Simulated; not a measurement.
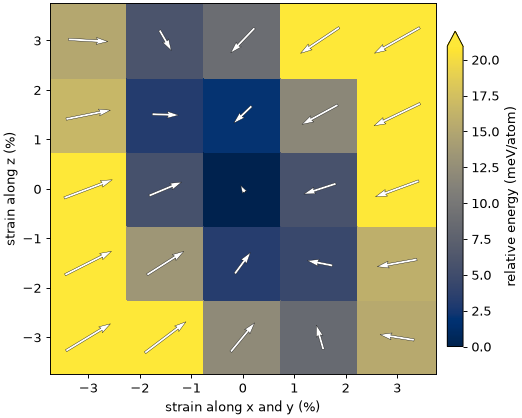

Energy landscape of TiSi (Cmmm, No. 65; 2 atoms in the cell). The cell is strained homogeneously, by one strain along x and y and another along z, with fractional coordinates fixed (x along [1 0 0], z along [0 0 1] of the conventional cell). Coordinates scanned: (1) strain along x and y; (2) strain along z. The grid has 5 × 5 points. Energies are in meV/atom, from the lowest grid point. The reference cell is the one listed in the database, not relaxed at this level. All numbers below come from DFT PBE, scalar-relativistic, plane waves, PAW. Settings: cutoff 420 eV, k-mesh 18×18×12 in the order of the run's cell vectors, gaussian smearing 0.15 eV, no spin polarisation.

Drawn: one coloured cell a grid point, arrows along the force (downhill), their lengths compressed, one colour for all values above the top of the scale. 

Summarise what can be read from the map.

Answer. The lowest grid point is at strain along x and y = 0.0 %, strain along z = 0.0 %. No other kind of well shows on this grid. The highest grid point, strain along x and y = −3.0 %, strain along z = −3.0 %, lies 55.8 meV/atom above the lowest. Round the minimum the valley is strongly tilted: raising strain along x and y shifts the best value of strain along z downwards (coupling k₁₂/√(k₁₁k₂₂) about 0.6).
